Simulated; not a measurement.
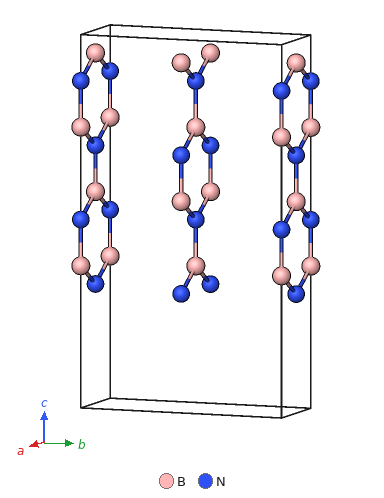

We look at a ball-and-stick model of the crystal slightly off an axis. Thin lines show the conventional unit cell, with boundary atoms drawn in all their periodic places. Cell: a = 2.508 Å, b = 6.679 Å, c = 11.675 Å, α = 90.00°, β = 90.00°, γ = 90.00°.

What structure is drawn here?

- The material is BN.
- The symmetry is that of Cmm2 (No. 35), on a base-centred orthorhombic lattice.
- In the cell are 8 B, 8 N, which makes 8 formula units.
- Counting contacts within bonding distance, the coordination numbers are B 2 to 3 (mean 2.8) and N 2 to 3 (mean 2.8).
- The bonds build BN chains along [100].

The cell started as a structure listed in the Materials Project. The crystal was then opened or pressed together across a cut. The program was used for an electronic-structure calculation on it.

At this level of theory the cell isn't at rest (forces up to 2.5 eV/Å), so its distances can differ from those at equilibrium, the more so the softer the solid.

Cost: the PBE+D3(BJ) single point behind this (8 atoms in its input) took 4.7 s (wall time) on 2 threads of Intel Xeon 6975P-C (Granite Rapids), with a peak memory of 0.43 GiB. The host was shared, and the program was a development build.
